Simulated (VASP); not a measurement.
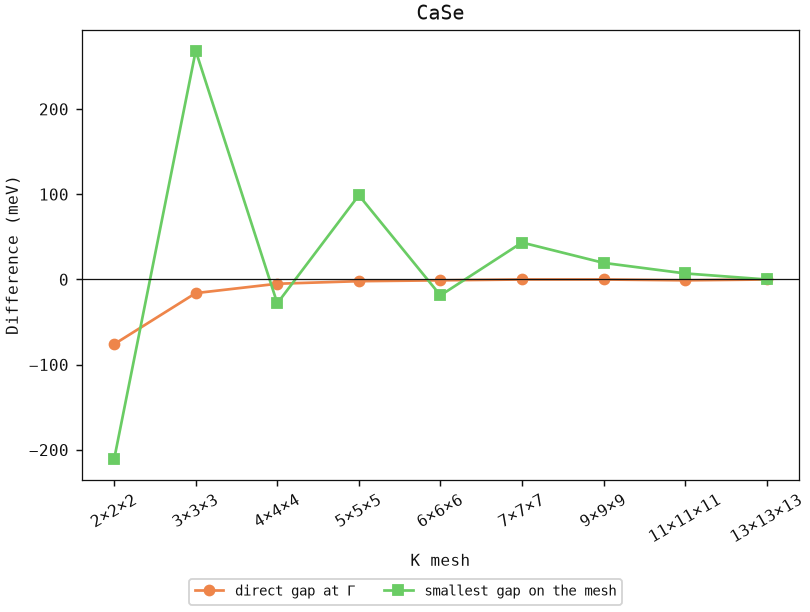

Gaps of rocksalt CaSe, space group Fm-3m, 2 atoms in the primitive cell (cubic a = 5.912 Å) as the k mesh is raised, all else fixed. The plot shows differences from the last run. Method: PBE, VASP PAW PBE potentials, release 64 (Se, Ca_sv), no spin polarisation, no spin-orbit coupling, 520 eV cutoff, Gaussian smearing of 0.02 eV (VASP 6.6.1).

How well are these gaps converged with the k mesh?

The direct gap at Γ starts −76 meV from the last run and stays within 10 meV of it from 4×4×4 on. The smallest gap on the mesh also hangs on how near the points fall to the band edges: over the last three meshes it lies between 2.038 and 2.057 eV, so it isn't settled to 10 meV.

| k mesh | direct gap at Γ (eV) | smallest gap on the mesh (eV) |
| --- | --- | --- |
| 2×2×2 | 3.275 | 1.827 |
| 3×3×3 | 3.335 | 2.306 |
| 4×4×4 | 3.346 | 2.010 |
| 5×5×5 | 3.349 | 2.137 |
| 6×6×6 | 3.350 | 2.019 |
| 7×7×7 | 3.351 | 2.081 |
| 9×9×9 | 3.351 | 2.057 |
| 11×11×11 | 3.350 | 2.045 |
| 13×13×13 | 3.351 | 2.038 |

Spin-orbit coupling is left out, which matters for Se. LDA, GGA and most meta-GGA functionals understate gaps.

Timing: 9 timed runs behind this (PBE single point; inputs of 2 atoms) needed 3.5 to 19 s of wall time each (median 5.8 s), on one MPI rank of Intel Xeon 6975P-C (Granite Rapids). Launch command: `mpirun -np 1 vasp_std > vasp.out`. The hosts were shared with other jobs, which can slow a run.
